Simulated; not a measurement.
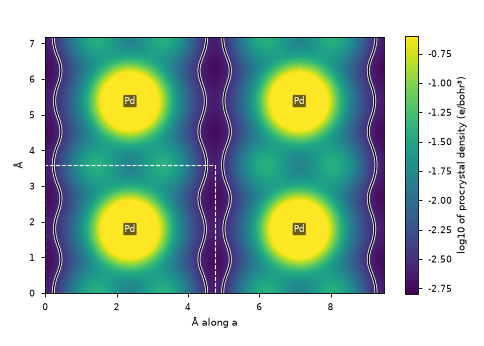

Procrystal electron density of PdF2 in space group P4_2/mnm, computed on the section y = 0.500 (parallel to a and c; the dashed line is one cell). It is the sum of the densities of spherically averaged neutral Hartree-Fock atoms, not a self-consistent density. The black line is the 0.003 e/bohr³ contour that bounds the voids. From Rb on the atoms have core potentials, so only their outer electrons count. The usual level for crystal voids is 0.002 e/bohr³; this crystal has almost no region below it, so a higher level is used, which marks the interstitial space of lowest density.

Origin of the cell: coordinates from a relaxation with the program, DFT, PAW plane waves, r2scan.

```cif
data_structure
_symmetry_space_group_name_H-M 'P 1'
_symmetry_Int_Tables_number 1
_cell_length_a 4.7481
_cell_length_b 4.7481
_cell_length_c 3.5884
_cell_angle_alpha 90.000
_cell_angle_beta 90.000
_cell_angle_gamma 90.000
_cell_volume 80.90
loop_
_atom_site_label
_atom_site_type_symbol
_atom_site_fract_x
_atom_site_fract_y
_atom_site_fract_z
_atom_site_occupancy
Pd1 Pd 0.00000 0.00000 0.00000 1
Pd2 Pd 0.50000 0.50000 0.50000 1
F1 F 0.30105 0.30105 0.00000 1
F2 F 0.19895 0.80105 0.50000 1
F3 F 0.69895 0.69895 0.00000 1
F4 F 0.80105 0.19895 0.50000 1
```

What share of the cell is void by this measure?

Answer. The voids take about 4.4 % of the cell (3.5 Å³ of 80.9 Å³) and are bounded by about 21 Å² of surface per cell.

What shape does the empty space take in three dimensions?

Answer. Where they connect, they form one-dimensional channels along [001].

How low does the density fall, and where?

Answer. To about 0.0018 e/bohr³ near 0.00, 0.50, 0.25 (fractional), 1.9 Å from the nearest nucleus.

At what density do the voids first join through the crystal?

Answer. At about 0.0024 e/bohr³, as one-dimensional channels along [001].

The run behind this (6 atoms in its input) took 2 min of wall time on 2 threads (processor not recorded). The command was `dft run input.yaml --threads 2 --pin off --max-ram 3584MiB --backend cpu --events-out ev --progress --plain --runs-dir out`. The program was a development build.
